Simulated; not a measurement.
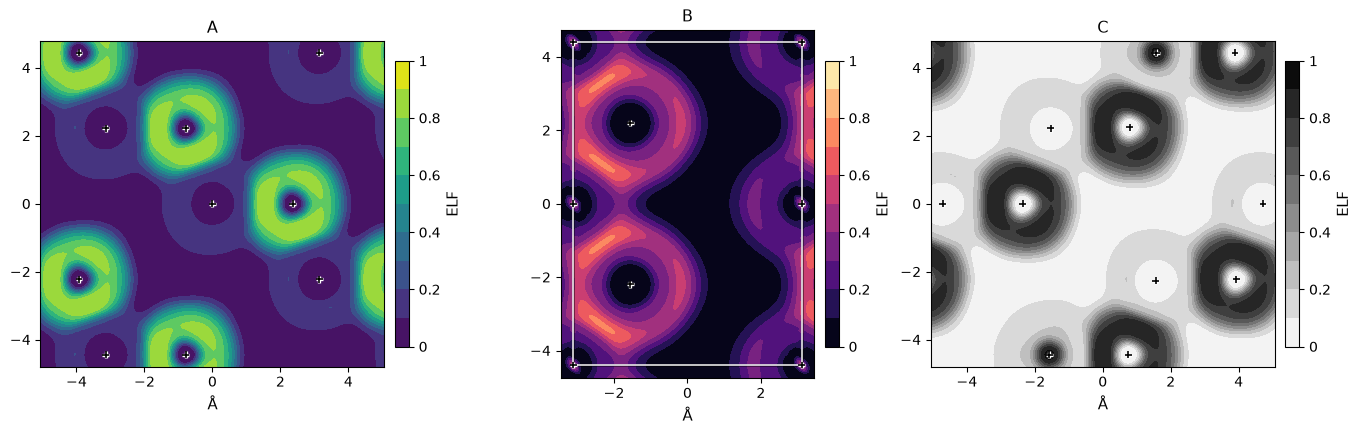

The ELF of 3 systems, each on a plane through atoms (crosses mark nuclei in the plane).

Theory: DFT PBE, scalar-relativistic, plane waves, PAW.

System 1: ZnS, the (100) plane of the calculation cell. Space group F-43m; a structure from a database of computed crystals, not necessarily the ambient phase.

```
Zn S
1.0
    -5.44231   -5.44231    5.44231
     5.44231    5.44231    5.44231
    -5.44231    5.44231   -5.44231
Zn S
16 16
Direct
  0.25000 0.50000 0.25000
  0.50000 0.50000 0.00000
  0.25000 0.75000 0.00000
  0.75000 0.50000 0.75000
  0.50000 0.75000 0.75000
  0.25000 0.00000 0.75000
  0.00000 0.50000 0.50000
  0.75000 0.75000 0.50000
  0.50000 0.00000 0.50000
  0.25000 0.25000 0.50000
  0.00000 0.75000 0.25000
  0.75000 0.00000 0.25000
  0.50000 0.25000 0.25000
  0.00000 0.00000 0.00000
  0.75000 0.25000 0.00000
  0.00000 0.25000 0.75000
  0.00000 0.25000 0.00000
  0.25000 0.25000 0.75000
  0.00000 0.50000 0.75000
  0.50000 0.25000 0.50000
  0.25000 0.50000 0.50000
  0.00000 0.75000 0.50000
  0.75000 0.25000 0.25000
  0.50000 0.50000 0.25000
  0.25000 0.75000 0.25000
  0.00000 0.00000 0.25000
  0.75000 0.50000 0.00000
  0.50000 0.75000 0.00000
  0.25000 0.00000 0.00000
  0.75000 0.75000 0.75000
  0.50000 0.00000 0.75000
  0.75000 0.00000 0.50000
```

System 2: Zn15CuS16 (cell charge −1, with a compensating background) (cell with a defect), the (11̄0) plane of the calculation cell. The program warned that a starting moment wasn't kept; spin-polarised, but the moments vanished.

```
CELL_PARAMETERS angstrom
-5.44231 -5.44231 5.44231
5.44231 5.44231 5.44231
-5.44231 5.44231 -5.44231
ATOMIC_POSITIONS crystal
Cu 0.25000 0.50000 0.25000
Zn 0.50068 0.50000 0.00485
Zn 0.25000 0.75068 0.00485
Zn 0.75000 0.50000 0.75000
Zn 0.49515 0.74515 0.74583
Zn 0.25000 0.00000 0.75000
Zn 0.00485 0.50000 0.50068
Zn 0.74583 0.74515 0.49515
Zn 0.49515 0.99583 0.49515
Zn 0.25000 0.25485 0.50068
Zn 0.00485 0.75068 0.25000
Zn 0.75000 0.00000 0.25000
Zn 0.50068 0.25485 0.25000
Zn 0.99932 0.00417 0.99932
Zn 0.75417 0.24932 0.99932
Zn 0.99932 0.24932 0.75417
S 0.00377 0.25377 0.00377
S 0.25000 0.25023 0.75048
S 0.00023 0.50000 0.75048
S 0.49977 0.25025 0.49977
S 0.25000 0.50000 0.49623
S 0.00025 0.74977 0.49977
S 0.75048 0.25023 0.25000
S 0.49623 0.50000 0.25000
S 0.25000 0.74623 0.25000
S 0.00023 0.00048 0.25000
S 0.75048 0.50000 0.00023
S 0.49977 0.74977 0.00025
S 0.25000 0.00048 0.00023
S 0.74952 0.74975 0.74952
S 0.49975 0.99952 0.74952
S 0.74952 0.99952 0.49975
```

System 3: GaSb, the (011) plane of the conventional cell. Space group F-43m.

Which map belongs to which system?

Panel A is system 1, ZnS: the plane holds Zn and S. Zn–S (2.36 Å): the ELF peaks at about 0.90 in the valence shell of S, 0.9 Å from its nucleus, and is about 0.55 at the midpoint. Panel B is system 3, GaSb: the plane holds Ga and Sb. Ga–Sb (2.69 Å): the ELF peaks at about 0.70 between the atoms. Panel C is system 2, Zn15CuS16: the plane holds Cu, Zn and S. Cu–S (2.32 Å): the ELF peaks at about 0.90 in the valence shell of S, 0.8 Å from its nucleus, and is about 0.45 at the midpoint.

Wall times: PBE cell relaxation (2 atoms), 9.5 s on 2 threads of AMD EPYC 9R45 (Zen 5); PBE single point (32 atoms), 16 s on 4 threads of Arm Neoverse V1; PBE relaxation (32 atoms), 94 s on 4 threads of Arm Neoverse V1. Launch command of the longest: `dft run input.yaml --threads 4 --pin off --max-ram 6144MiB --backend cpu --events-out ev --progress --plain --runs-dir out`. This isn't a like-for-like benchmark. The hosts were shared, so the times are rough. The program was a development build.
